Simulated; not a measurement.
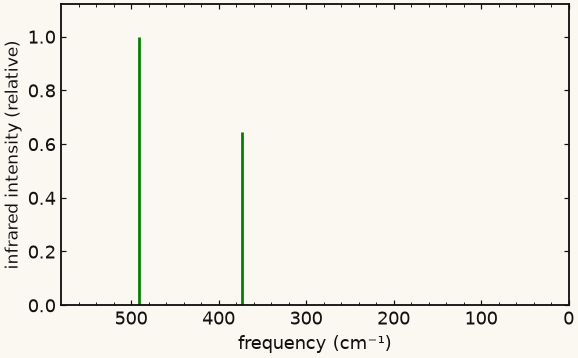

How it was computed, with an electronic-structure code: perturbation theory at the zone centre of a relaxed insulator, optical modes (intensities summed over a level), dielectric tensors and Born charges, a negative frequency is imaginary, spin-unpolarised plane waves. Level: PBEsol.

periodic directions 3; potentials PAW; wave cutoff 420 eV; k mesh 9×9×6.

Starting cell:
```
CELL_PARAMETERS angstrom
3.49397 0.00000 0.00000
-1.74698 3.02587 0.00000
0.00000 0.00000 4.19427
ATOMIC_POSITIONS crystal
Mg 0.66667 0.33333 0.75000
Mg 0.33333 0.66667 0.25000
O 0.66667 0.33333 0.25000
O 0.33333 0.66667 0.75000
```

Figure. Infrared spectrum of the zone-centre phonons for MgO, space group P6_3/mmc (No. 194). The spectrum is scaled to its strongest line. These are zero-field (TO) frequencies; inactive modes don't show.

The strongest infrared line is at 491.1 cm⁻¹, followed by 372.8 (64 % of it).

Input of the run:
```
crystal:
  lattice:
    - [3.493968997, 0.0, 0.0]
    - [-1.7469844985, 3.0258659114, 0.0]
    - [0.0, 0.0, 4.194267556]
  atoms:
    - { symbol: Mg, position: [0.6666666667, 0.3333333333, 0.75] }
    - { symbol: Mg, position: [0.3333333333, 0.6666666667, 0.25] }
    - { symbol: O, position: [0.6666666667, 0.3333333333, 0.25] }
    - { symbol: O, position: [0.3333333333, 0.6666666667, 0.75] }
kpoints:
  mp_grid: { grid: [9, 9, 6] }
hamiltonian:
  xc: pbesol
scf:
  occupations: { method: fixed }
phonons:
  method: dfpt
  dielectric: true
  qpoints: [[0, 0, 0]]
  rigid_motions: translations
```

Command:
```bash
dft run input.yaml --threads 2 --pin off --max-ram 2211MiB --backend cpu --events-out ev --progress --plain --runs-dir out
```

The PBEsol phonon run behind this took 72 s of wall time on 2 threads of Arm Neoverse V1, with a peak memory of 0.84 GiB. The host was shared, and the program was a development build.
